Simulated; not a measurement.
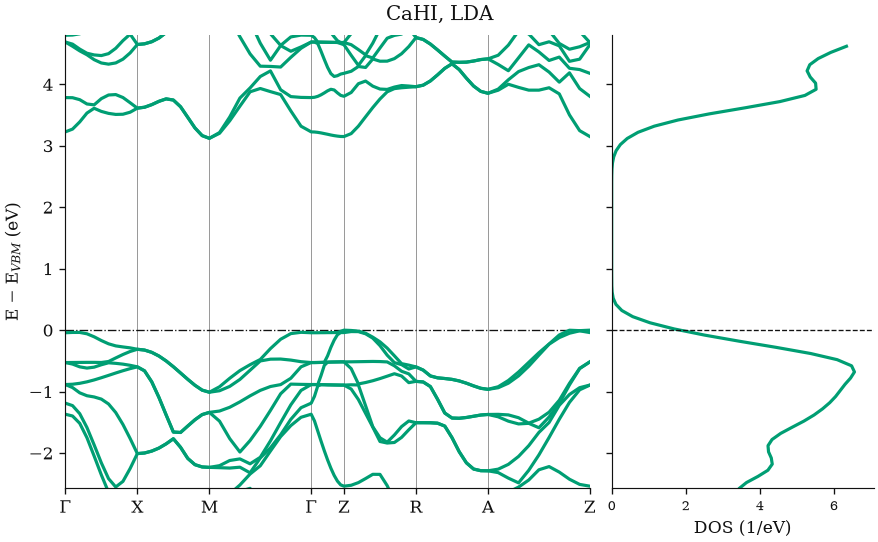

Band structure and density of states. Energies are counted from the top of the valence band. The path runs straight from each named point to the next. The DOS curve is built from the levels of the k mesh with Gaussians 0.55 eV wide, which also blur the band edges; ripples of that width can come from the mesh.

Which Bravais lattice do the labels of the path belong to?

A primitive tetragonal lattice: the path Γ–X–M–Γ–Z–R–A–Z runs through the special points of its Brillouin zone.

System: CaHI, space group P4/nmm (No. 129), 6 atoms in the cell.

```cif
data_structure
_symmetry_space_group_name_H-M 'P4/nmm:1'
_symmetry_Int_Tables_number 129
_cell_length_a 4.0710
_cell_length_b 4.0710
_cell_length_c 8.9410
_cell_angle_alpha 90.000
_cell_angle_beta 90.000
_cell_angle_gamma 90.000
_cell_volume 148.18
loop_
_atom_site_label
_atom_site_type_symbol
_atom_site_symmetry_multiplicity
_atom_site_Wyckoff_symbol
_atom_site_fract_x
_atom_site_fract_y
_atom_site_fract_z
_atom_site_occupancy
I1 I 2 c 0.50000 0.00000 0.32500 1
Ca1 Ca 2 c 0.50000 0.00000 0.84000 1
H1 H 2 a 0.50000 0.50000 0.00000 1
```

Method: LDA, all-electron LAPW, no spin polarisation, no spin-orbit coupling, 7×7×3 k mesh, Fermi-Dirac smearing of 0.05 eV.

Read off the fundamental gap and say whether it is direct.

The material is gapped. The gap along this path is 3.12 eV, from the valence-band top at Z to the conduction-band bottom at M; the smallest direct gap, at Z, is only slightly larger at 3.15 eV. At Z the lowest conduction band lies only 0.03 eV higher. At Γ the top valence band lies only 0.04 eV lower.

What are the direct gaps at Γ, R and M?

The direct gaps are 3.27 eV at Γ, 4.56 eV at R and 4.13 eV at M.

How many bands meet at the valence-band top?

The top valence level at Z is a single band, not degenerate (spin aside). The next level lies only 0.04 eV lower.

Spin-orbit coupling is left out, which matters for I. LDA, GGA and most meta-GGA functionals understate gaps. The cell is at −4 GPa in this functional.

Cost: the LDA band structure behind this (6 atoms in its input) needed 16 s on 4 threads of Intel Xeon at 2.5 GHz (Skylake/Cascade Lake), with a peak memory of 0.41 GiB. Command: `dft run input.yaml --threads 4 --pin off --max-ram 12288MiB --backend cpu --events-out ev --progress --plain --runs-dir out`. The host was shared, and the program was a development build.
